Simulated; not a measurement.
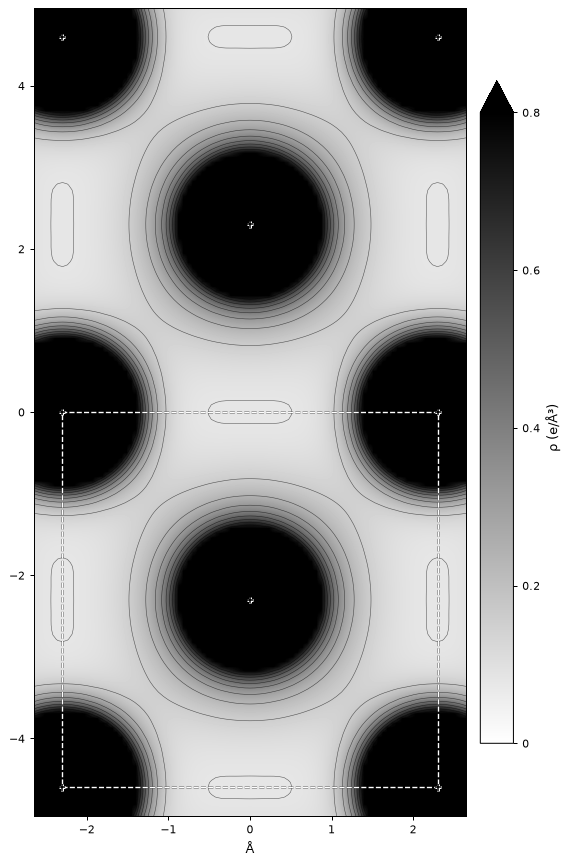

The valence electron density on a plane through atoms (crosses mark nuclei in the plane).

Theory: DFT PBEsol, scalar-relativistic, plane waves, PAW.

Candidates:
A. TiAl$_{3}$, a = 3.78 Å, b = 3.78 Å, c = 8.59 Å, α = 90.00°, β = 90.00°, γ = 90.00°. Space group I4/mmm; a structure from a database of computed crystals, not necessarily the ambient phase; changed on purpose from its base cell (biaxial strain in the a-b plane, c and atoms relaxed: -1.0 %); computed without spin polarisation.
B. SnI$_{2}$, a = 14.18 Å, b = 4.39 Å, c = 10.80 Å, α = 89.99°, β = 92.38°, γ = 90.00°. Space group C2/m; a structure from a database of computed crystals, not necessarily the ambient phase.
C. YSn$_{3}$, a = 4.60 Å, b = 4.60 Å, c = 4.60 Å, α = 90.00°, β = 90.00°, γ = 90.00°. Space group Pm-3m; changed on purpose from its base cell (volume × 0.97); computed pressure about 2 GPa in this cell; computed without spin polarisation.

Which candidate gave the map?

Answer. Candidate C: YSn$_{3}$ on the (010) plane of the conventional cell, which holds Y and Sn. Y–Sn (3.25 Å): ρ at the midpoint is about 0.16 e/Å³.

Wall-clock times: PBEsol single point (4 atoms), 11 s on one thread; PBEsol cell relaxation (2 runs, 8 to 9 atoms), 2.5 to 8.7 min each on 1 to 2 threads. They ran on Arm Neoverse N1 or Arm Neoverse V1. This isn't a like-for-like benchmark. The hosts were shared with other jobs. The program was a development build.
